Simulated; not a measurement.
Start from this file.

```
Rb Au
1.0
     5.75923    0.00000    0.00000
     0.00000    5.83167    0.00000
     0.00000    0.00000    4.09800
Rb Au
2 2
Direct
  0.00000 0.50000 0.50000
  0.50000 0.00000 0.50000
  0.00000 0.00000 0.00000
  0.50000 0.50000 0.00000
```

Q: Summarise the structure in words.

A: The stoichiometry is RbAu. The atoms follow space group Cmmm (No. 65); the Bravais lattice is base-centred orthorhombic. The cell has 4 atoms, namely 2 Rb, 2 Au. Around each Rb lie eight Au in a cubic arrangement at 3.53 to 3.56 Å. About every Au there are eight Rb in a cubic arrangement at 3.53 to 3.56 Å. The bonds build a three-dimensional framework.

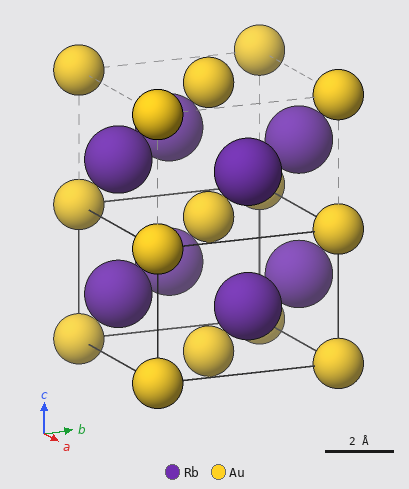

The image is a spheres-only drawing of a crystal, viewed slightly off an axis. Solid lines give the conventional unit cell, repeated here 1×1×2 times.

The model was built from a measured structure from the Crystallography Open Database. The cell was then strained or its atoms displaced on purpose. It was the input of a calculation with the program.

Time and hardware: the LDA single point behind this (2 atoms in its input) took 2.5 s (wall time) on one thread (processor not recorded). Launch command: `dft run input.yaml --threads 1 --pin off --max-ram 1228MiB --backend cpu --events-out ev --progress --plain --runs-dir out`. The program was a development build.
